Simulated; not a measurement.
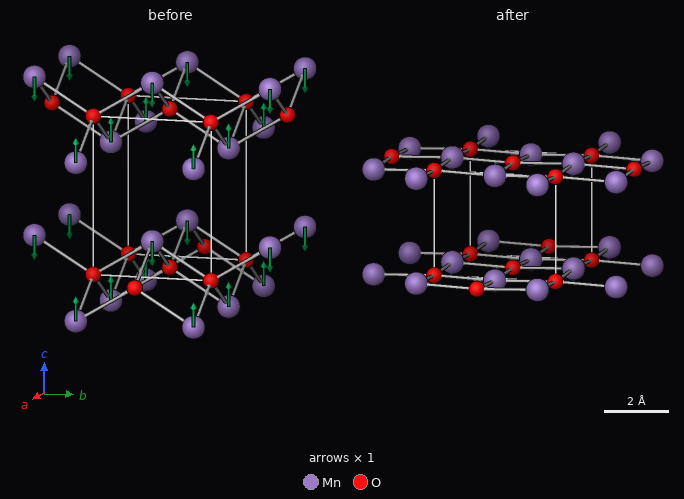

The structure of solid MnO (a generated structure, set up in P4/nmm) (coarse preliminary run) before (left) and after (right) a relaxation, at one scale. The green arrows give the displacements (the part carried along by the change of the cell is left out), at their true length.

A ball-and-stick model of the cell of the calculation, seen slightly off an axis.

Case: Sn → Mn on all its sites, cell and atoms relaxed.

Level of theory: DFT PBE, scalar-relativistic, plane waves, PAW.

Input
```yaml
crystal:
  lattice:
    - [3.8682628233, 0.0, 0.0]
    - [0.0, 3.8682628233, 0.0]
    - [0.0, 0.0, 5.0662400529]
  atoms:
    - { symbol: Mn, position: [0.0, 0.5, 0.2287756892], spin: 4.45 }
    - { symbol: Mn, position: [0.5, 0.0, 0.7712243108], spin: 4.45 }
    - { symbol: O, position: [0.5, 0.5, 0.0] }
    - { symbol: O, position: [0.0, 0.0, 0.0] }
basis:
  ecutwfc: 420
kpoints:
  mp_grid: { grid: [6, 6, 4] }
hamiltonian:
  xc: pbe
scf:
  occupations: { method: gaussian, width: 0.1 }
output:
  forces: true
  stress: true
  eigenvalues: true
  populations: true
magnetization:
  spin_polarized: true
relax:
  adjacent_minimum: "off"
  f_tol: 0.05
  max_steps: 60
  cell: { stress_tol: 0.5 }
```

Command:
```bash
dft run input.yaml --threads 1 --pin off --max-ram 2560MiB --backend cpu --events-out ev --progress --plain --runs-dir out
```

What changed between the two?

Answer. The largest moves relative to the cell, 0.84 Å, are those of Mn1 and Mn2. Mn2 goes along +c. O stays in place. The drawn cell changes as follows: a = b 3.868 → 3.982 Å (+2.9 %), c 5.066 → 3.352 Å (−33.8 %); the volume changes by −29.9 %. Among the contacts that change: Mn1–O3 2.255 → 1.992 Å. Bond angles that change, for instance: O3–Mn1–O3 118.1° → 175.8°, Mn1–O3–Mn1 118.1° → 175.8°, Mn1–O3–Mn2 105.3° → 90.1°. The space group stays P4/nmm (No. 129). After 14 accepted moves (18 points after the start) the energy has fallen by 2.799 eV per cell of the calculation. Largest force component: 3.7 eV/Å at the start, 0.013 eV/Å at the end. Pressure: −15.71 GPa at the start and −0.19 GPa at the end. The line search rejected the trial steps at points 10, 11, 16 of the run, counted from 0. At 1 point the geometry stayed and the basis and grid were re-selected for the new cell (energy shift of 6.8 meV per cell of the calculation at most each time). The run may lie on a higher electronic state than the lowest, so the end point isn't shown to be the ground-state structure.

Time and hardware: the PBE cell relaxation behind this (4 atoms in its input) took 3.5 min of wall time on one thread of Intel Xeon Platinum 8375C (Ice Lake), with a peak memory of 0.48 GiB. The host was shared, and the program was a development build.
